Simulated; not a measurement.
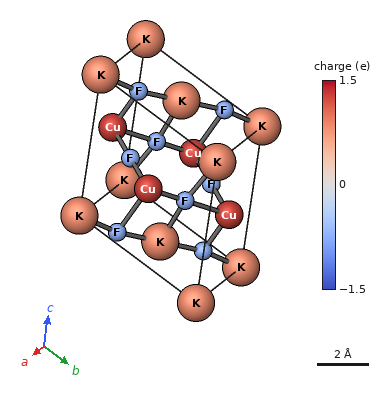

Crystal structure, ball-and-stick style, seen slightly off an axis. Lines trace the edges of the simulation cell. The atoms of this KCuF3 cell are coloured by their Bader charge.

Method used: unnamed code, DFT, PAW plane waves, PBE. It ran with a cutoff energy of 420 eV, an 8×8×8 grid in reciprocal space, Fermi-Dirac smearing of 0.1 eV, no spin polarisation. The pressure of the cell is 27 GPa.

Question: Which way does the charge move?

Answer: Most positive: Cu; most negative: F. Charges: about K +0.8 e; Cu +1.3 e; F -0.7 e.

About the cell: it is a structure as deposited in the Crystallography Open Database, scaled to 100.7 % of the listed volume, and it is unrelaxed. It went into a calculation with the program.

At this level of theory the cell isn't at rest (compressed, at 27 GPa), so its distances can differ from those at equilibrium, the more so the softer the solid.

Run time: the run behind this (10 atoms in its input) needed 1.7 min on one thread (processor not recorded). The program was a development build.
